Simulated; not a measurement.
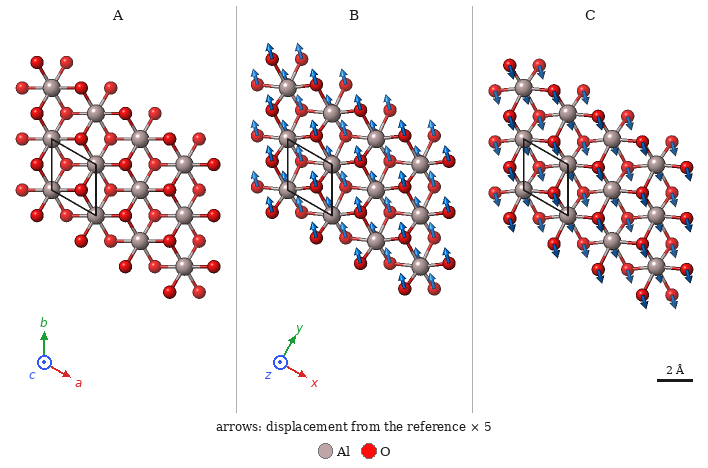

A crystal of Al2O3 (P-3m1): the whole O sublattice is shifted rigidly, along Cartesian [1 -1 0], all else fixed. Style: ball-and-stick. Shown: the cell of the calculation, repeated 3 × 2 × 1 with one cell outlined, along the c axis. Blue arrows: displacements from the reference.

Method: DFT PBE+D3(BJ), scalar-relativistic, plane waves, PAW. Set-up: plane-wave cutoff 420 eV; k-point mesh 12 × 12 × 4; occupations gaussian; smearing width 0.05 eV; no spin polarisation. Energies (free energies at the smearing named) are counted from the relaxed crystal.

Rank the frames from lowest to highest energy.

Answer. Lowest first: A (the displacement 0.00 Å, 0 meV/cell), C (the displacement 0.175 Å, 418 meV/cell), B (the displacement −0.20 Å, 552 meV/cell). Over the whole scan: of the computed points the lowest is at the displacement 0.00 Å, 0 meV/cell. A fit over the points gives a curvature at zero of about 26 eV/Å² per cell. The well is symmetric. At the highest point the shortest interatomic distance is 1.65 Å, against 1.67 Å in the reference. The distortion takes the space group from P-3m1 to P1.

Cost: 9 of the runs behind this (PBE+D3(BJ) single point; inputs of 5 atoms) took 4.7 to 26 s of wall time each (median 23 s), on one thread of Arm Neoverse V2. Launch command: `dft run input.yaml --threads 1 --pin off --max-ram 2560MiB --backend cpu --events-out ev --progress --plain --runs-dir out`. The hosts were shared, so the times are rough. The program was a development build.
